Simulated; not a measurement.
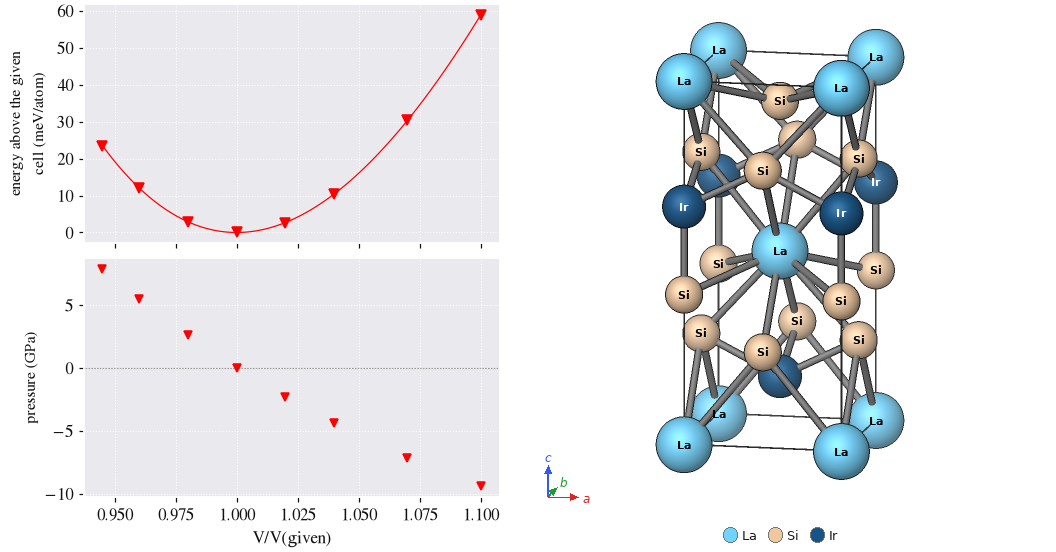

Caption: Energy above the given cell and pressure against V/V(given) for LaSi₃Ir, space group I4mm (No. 107). The conventional cell is drawn beside the plot.

V(given) is 18.29 Å³/atom.

A third-order Birch–Murnaghan fit gives V0 = 18.29 Å³/atom, B0 = 123 GPa and B′ = 4.5. The energy above the given cell is 23.49 meV/atom at V/V(given) 0.945 and 58.78 meV/atom at 1.100; the lowest computed point is at V/V(given) 1.000 (0.00 meV/atom), and no other minimum shows. The pressure falls from 7.9 GPa at V/V(given) 0.945 to −9.4 GPa at 1.100, and changes sign near 1.000. The solid is metallic at every point.

Computed with an electronic-structure code: plane-wave density functional theory, PAW datasets, Gaussian smearing 0.05 eV: equation of state, the given cell scaled in volume with shape and atoms relaxed at each volume (as far as symmetry leaves them free); third-order Birch-Murnaghan fit. Level: PBE, no spin polarisation.

```tsv
setting	value
PAW set	soft_2
wave cutoff	420 eV
k mesh	10×10×10
```

Cell as given: a = 5.805 Å, b = 5.805 Å, c = 5.805 Å, α = 136.52°, β = 136.52°, γ = 63.18°; 5 atoms.

One of the inputs:
```
crystal:
  lattice:
    - [-2.1643143703, 2.1643143703, 4.97749213]
    - [2.1643143703, -2.1643143703, 4.97749213]
    - [2.1643143703, 2.1643143703, -4.97749213]
  atoms:
    - { symbol: La, position: [-0.0013369268, -0.0013369268, 0.0] }
    - { symbol: Si, position: [0.7623426178, 0.2623426178, 0.5] }
    - { symbol: Si, position: [0.2623426178, 0.7623426178, 0.5] }
    - { symbol: Si, position: [0.4120598231, 0.4120598231, 0.0] }
    - { symbol: Ir, position: [0.6540918681, 0.6540918681, 0.0] }
basis:
  ecutwfc: 420
  ecutrho_ratio: 4
kpoints:
  mp_grid: { grid: [10, 10, 10] }
hamiltonian:
  xc: pbe
scf:
  occupations: { method: gaussian, width: 0.05 }
output:
  forces: true
  stress: true
  eigenvalues: true
relax:
  f_tol: 0.01
  max_steps: 40
  cell: { stress_tol: 0.1, fix: [volume] }
```

Launched with:
```bash
dft run input.yaml --threads 4 --pin off --max-ram 8192MiB --backend cpu --events-out ev --progress --plain --runs-dir out
```

Wall time of the runs with 5 atoms in the input, where recorded: PBE fixed-volume relaxation (7 runs), 18 to 22 s each; PBE single point, 28 s. They ran on 4 threads of Intel Xeon 6975P-C (Granite Rapids). The times give a sense of scale, and aren't a controlled comparison. The hosts were shared with other jobs. The program was a development build.
